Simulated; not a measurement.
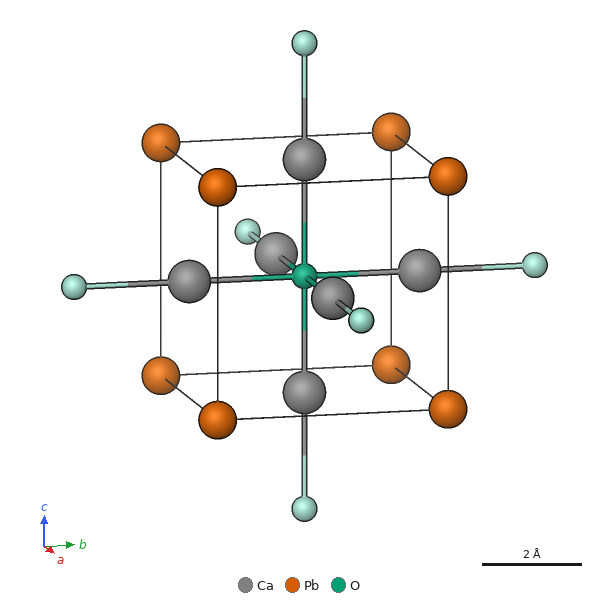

Shown here is a ball-and-stick view of the crystal, taken slightly off an axis. One conventional unit cell is framed, with atoms on its boundary repeated. Bonds that leave the box are completed with the atoms at their other ends, in fainter colours. Cell: a = 4.80 Å, b = 4.80 Å, c = 4.80 Å, α = 90.00°, β = 90.00°, γ = 90.00°.

Starting structure: a structure as deposited in the Crystallography Open Database. Earlier steps of the study, as a rule a relaxation of our own, may have changed the cell and positions, so they can lie some per cent off the listed ones. It was run through an electronic-structure code as a DFT input.

> Caption:

The material is Ca3PbO. The symmetry is that of Pm-3m (No. 221), on a primitive cubic lattice. Structure type: cubic antiperovskite. Content of the cell: 3 Ca, 1 Pb, 1 O (Z = 1). About every Ca there are two O in a linear arrangement at about 2.4 Å. Each O has six Ca in an octahedral arrangement at about 2.4 Å. The bonds build a three-dimensional framework; Pb atoms get no bond from the drawing's distance rule.

Method used: DFT PBEsol, scalar-relativistic, plane waves, PAW. It ran with wavefunction cutoff 420 eV, an 8×8×8 mesh of k-points, Gaussian smearing of 0.1 eV, no spin polarisation.

> Does it come out as a metal, or with a gap?

No gap: in this calculation bands cross the Fermi level.

> How charged are the atoms, by the Bader scheme?

Ca +1.27 e; Pb -2.30 e; O -1.52 e.

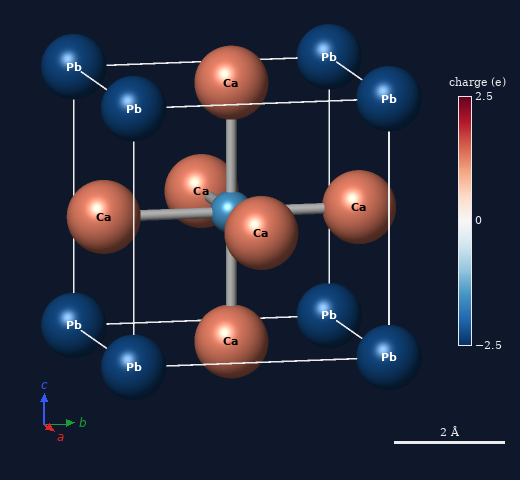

The atoms coloured by those charges. The run's cell of 5 atoms is drawn.

> Is the structure relaxed at this level of theory?

Yes. All forces vanish to within 0.01 eV/Å. The pressure is 0.0 GPa, close to zero.

A run of the PBEsol single point behind this (5 atoms in its input) took 50 s of wall time on one thread of Arm Neoverse V2, with a peak memory of 0.47 GiB. Command: `dft run input.yaml --threads 1 --pin off --max-ram 2560MiB --backend cpu --events-out ev --progress --plain --runs-dir out`. The host was shared, so the time is rough. The program was a development build.
